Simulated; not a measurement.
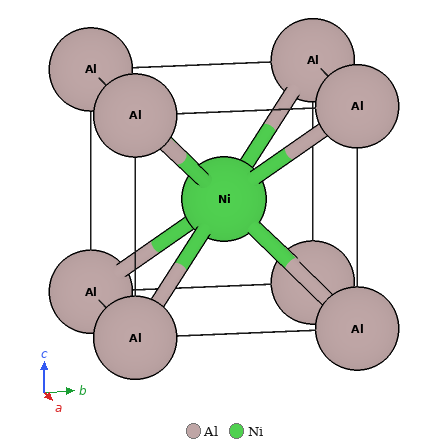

System: AlNi, space group P4/mmm (No. 123). The picture shows the cell.

Starting cell:
```
CELL_PARAMETERS angstrom
2.02133 -2.02135 0.00000
2.02133 2.02135 0.00000
0.00000 0.00000 2.86941
ATOMIC_POSITIONS crystal
Al 0.00000 0.00000 0.00000
Ni 0.50000 0.50000 0.50000
```

Method: biaxial strain in the xy plane and strain along z of a crystal, fractional coordinates fixed, by plane-wave density functional theory with PAW datasets, free energies less that of the undisturbed cell, pressure positive in compression. Level: PBEsol, no spin polarisation.

wave cutoff 420 eV; k mesh 20×20×20; occupations Gaussian; smearing width 0.15 eV; k shift (0, 0, 0) (mesh steps); start relaxed.

Describe the result: the map of the energy change and pressure over strain zz and strain xx = yy. The grid: strain zz −0.03, −0.015, 0, 0.015, 0.03 ; strain xx = yy −0.03, −0.015, 0, 0.015, 0.03.

At the origin the energy is lower than all eight neighbouring grid points, so a minimum lies at or close to the given structure. The energy change is least, 0.00 meV/atom, at strain zz of 0 and strain xx = yy of 0, and largest, 56.87 meV/atom, at strain zz of −0.03 and strain xx = yy of −0.03. Near the origin the softest direction lies along strain zz, turned by about 24° so that strain xx = yy takes the opposite sign; the curvature across the valley is 9.9 times that along it. The pressure is least, −12.64 GPa, at strain zz of 0.03 and strain xx = yy of 0.03, and largest, 19.29 GPa, at strain zz of −0.03 and strain xx = yy of −0.03.

Energy change (meV/atom); rows strain xx = yy, columns strain zz:
```tsv
	-0.03	-0.015	0	0.015	0.03
-0.03	56.87	39.65	26.97	18.32	13.34
-0.015	24.77	13.54	6.62	3.54	3.88
0	7.50	1.71	0.00	1.96	7.16
0.015	3.51	2.62	5.65	12.15	21.75
0.03	11.35	14.89	22.21	32.83	46.38
```

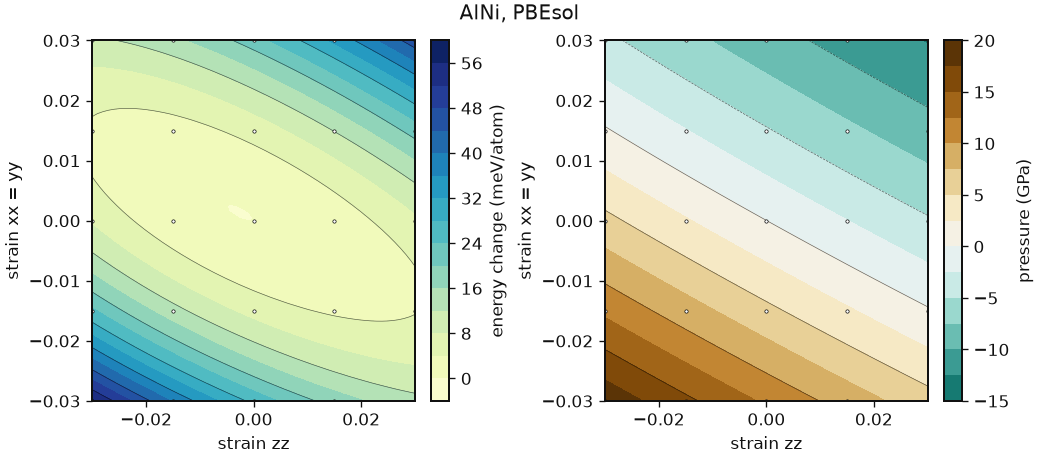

Caveats: no spin polarisation, a magnetic state may lie lower.

Cost: 25 of the runs behind this (PBEsol single point; inputs of 2 atoms) took 7.5 to 11 s of wall time each (median 8.1 s), on 1 to 2 threads of Arm Neoverse V2 or Intel Xeon 6975P-C (Granite Rapids). Launch command of the longest: `dft run input.yaml --threads 2 --pin off --max-ram 5120MiB --backend cpu --events-out ev --progress --plain --runs-dir out`. The hosts were shared with other jobs. The program was a development build.
